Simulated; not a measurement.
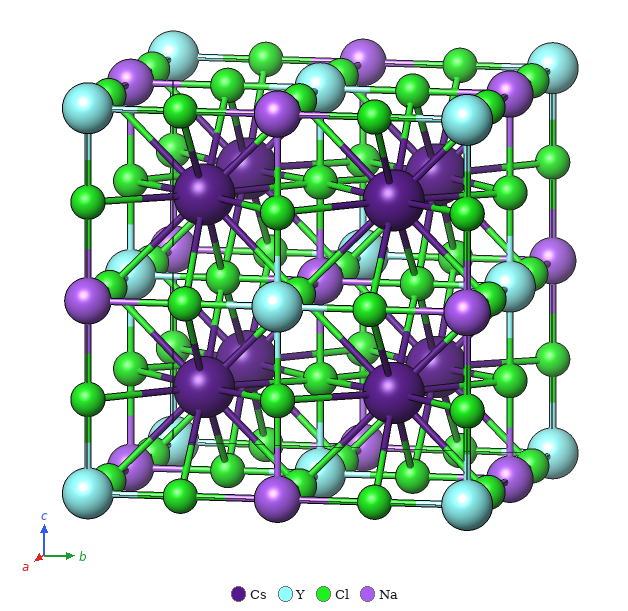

The image is a ball-and-stick drawing of a crystal, viewed slightly off an axis. The wireframe shows the conventional unit cell. Cell: a = 10.69 Å, b = 10.69 Å, c = 10.69 Å, α = 90.00°, β = 90.00°, γ = 90.00°.

Shown is a structure as deposited in the Crystallography Open Database, scaled to 98.5 % of the listed volume, as it stood before any relaxation. An electronic-structure calculation with the program was run on it.

Question: Describe the arrangement of the atoms.

Answer: It has the composition Cs2NaYCl6. The symmetry is that of Fm-3m (No. 225), on a face-centred cubic lattice. Structure type: double perovskite (elpasolite, K₂NaAlF₆ type). Atoms per cell: 40 (8 Cs, 4 Na, 4 Y, 24 Cl). Around each Cs lie twelve Cl in a cuboctahedral arrangement at about 3.8 Å. Y sits among six Cl in an octahedral arrangement at about 2.6 Å. Cl bonds to four Cs, one Y and one Na in a distorted octahedral arrangement (about 3.8 Å to Cs, 2.6 Å to Y, 2.7 Å to Na). About every Na there are six Cl in an octahedral arrangement at about 2.7 Å. With all bonds counted the structure is a three-dimensional framework. Leaving out the bonds to Cs and Na, what remains is separate YCl6 groups.

Calculation details: unnamed code, DFT, PAW plane waves, PBE; a basis cut at 420 eV, k-points about 0.25 Å⁻¹ apart, Fermi-Dirac smearing of 0.1 eV, no spin polarisation.

Question: What does the calculation say: metal or gapped?

Answer: An insulator at this level, with a gap of 5.14 eV on the k-mesh.

Question: Give the Bader charge of each element.

Answer: Cs +0.87 e; Na +0.87 e; Y +2.09 e; Cl -0.79 e.

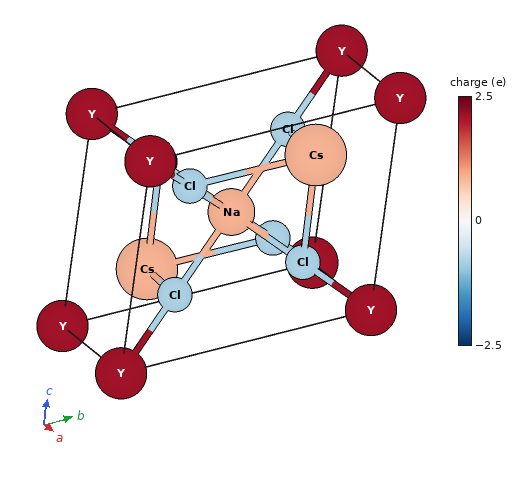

The atoms coloured by those charges. The run's cell of 10 atoms is drawn, so axes and origin can differ from the first picture.

Question: Are forces and stress small enough to call this relaxed?

Answer: No. The largest force is 0.14 eV/Å, on Cl. The pressure is 1.5 GPa, so the cell would expand.

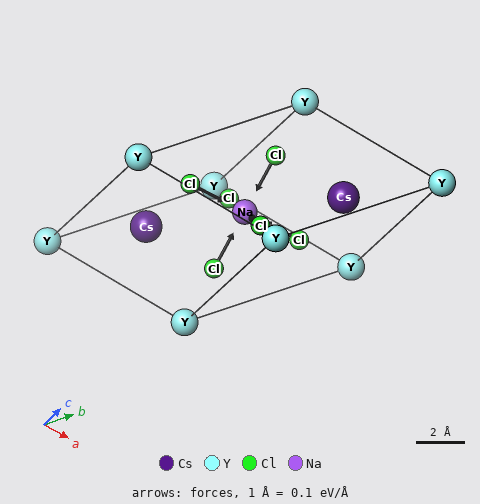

The forces as arrows. The run's cell of 10 atoms is drawn, so axes and origin can differ from the first picture.

Cost: the run behind this (10 atoms in its input) took 1.9 min on one thread (processor not recorded). The program was a development build.
